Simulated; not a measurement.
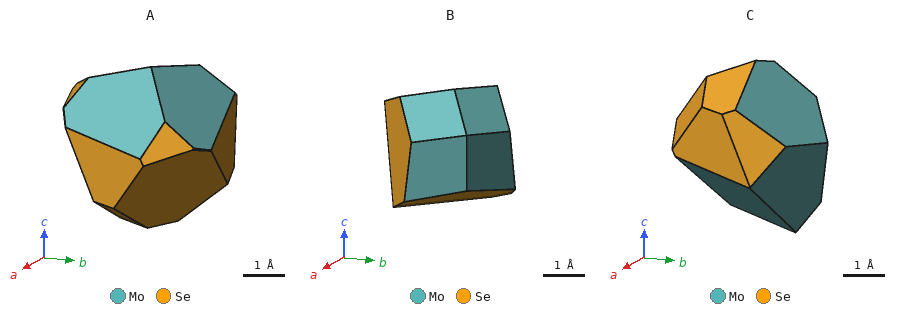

Computed Voronoi cells of the 3 sites of this structure, drawn to one scale and in one orientation; each face has the colour of the neighbour behind it.

Mo3Se4, space group R-3:H (No. 148), a = 9.691 Å, b = 9.691 Å, c = 11.410 Å, α = 90.00°, β = 90.00°, γ = 120.00°

```json
{"site": "Mo", "Wyckoff": "18f", "x": "0.8327", "y": "0.8495", "z": "0.3976"}
{"site": "Se1", "Wyckoff": "18f", "x": "0.9671", "y": "0.6758", "z": "0.4176"}
{"site": "Se2", "Wyckoff": "6c", "x": "0.0000", "y": "0.0000", "z": "0.2199"}
```

Source: the geometry relaxed with DFT PBE, scalar-relativistic, plane waves, PAW.

Which cell belongs to which site?

A is Se2 (16 faces above 1 % of the solid angle, 28.9 Å³, facing Se 60 %, Mo 40 %); B is Mo (10 faces above 1 % of the solid angle, 15.9 Å³, mostly facing Se); C is Se1 (15 faces above 1 % of the solid angle, 26.1 Å³, facing Mo 54 %, Se 46 %).

Run time: the PBE cell relaxation behind this (14 atoms in its input) took 3.8 min of wall time on 4 threads of Arm Neoverse V2, with a peak memory of 1.7 GiB. The host was shared with other jobs. The program was a development build.
